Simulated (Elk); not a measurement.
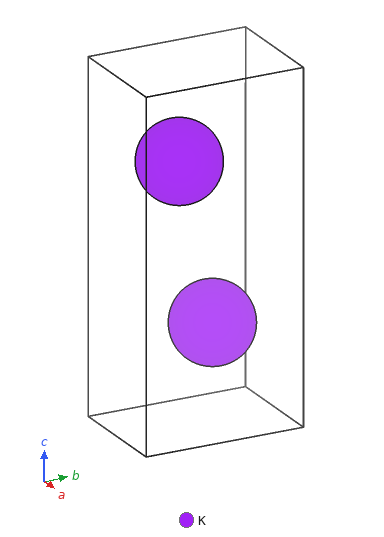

Shown here is a spheres-only view of the crystal, taken slightly off an axis. The parallelepiped is the conventional unit cell.

Give the number of atoms in the outlined cell.

Answer. 2 (potassium), counting shared atoms by their share.

State the lattice type.

Answer. Primitive hexagonal lattice; the crystal system is trigonal.

Give the space group.

Answer. P-3m1 (No. 164), with K on 2d.

Provenance: a structure listed in the Materials Project. The cell was then strained or its atoms displaced on purpose. Elk was used for an electronic-structure calculation on it.

Timing: the Elk run behind this (2 atoms in its input) took 2.1 min (wall time) on one thread (processor not recorded).
